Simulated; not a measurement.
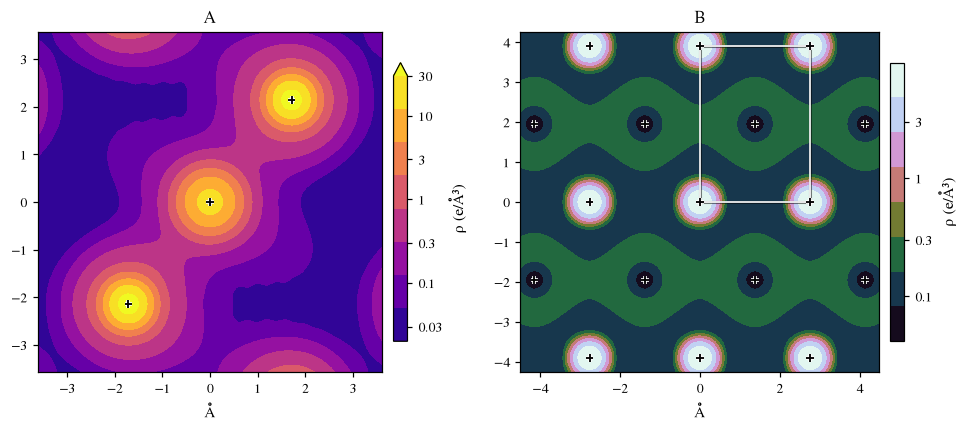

The valence pseudo-density of 2 systems, each on a plane through atoms (crosses mark nuclei in the plane).

Method: DFT r2SCAN, scalar-relativistic, plane waves, PAW.

System 1: LiBe, the (101̄) plane of the conventional cell. Space group Pm-3m; a structure from a database of computed crystals, not necessarily the ambient phase; changed on purpose from its base cell (functional r2SCAN, strained and moved within the space group); computed pressure about 4 GPa in this cell; computed without spin polarisation.

```
CELL_PARAMETERS angstrom
2.76204 0.00000 0.00000
0.00000 2.76204 0.00000
0.00000 0.00000 2.76204
ATOMIC_POSITIONS crystal
Li 0.00000 0.00000 0.00000
Be 0.50000 0.50000 0.50000
```

System 2: SnSe2, the (110) plane of the conventional cell. Space group P-3m1; changed on purpose from its base cell (functional r2SCAN, strained and moved within the space group); not relaxed (largest force 1.0 eV/Å).

```xyz
3
Lattice="3.7144 0.0000 0.0000 -1.8572 3.2167 0.0000 0.0000 0.0000 6.5337" Properties=species:S:1:pos:R:3 pbc="T T T"
Sn    0.0000    0.0000    0.0000
Se    0.0000    2.1445    1.7116
Se    1.8572    1.0722    4.8221
```

### Match each panel to its system.

Panel A is system 2, SnSe2: the plane holds Sn and Se. Sn–Se (2.74 Å): ρ is about 0.38 e/Å³ halfway. Panel B is system 1, LiBe: the plane holds Li and Be. Li–Be (2.39 Å): ρ at the midpoint is about 0.15 e/Å³.

Timing: of two timed runs behind this (r2SCAN single point; inputs of 2 to 3 atoms), the shorter needed 7.1 s of wall time and the longer 31 s, on one thread (processor not recorded). Launch command: `dft run input.yaml --threads 1 --pin off --max-ram 1331MiB --backend cpu --events-out ev --progress --plain --runs-dir out`. The program was a development build.
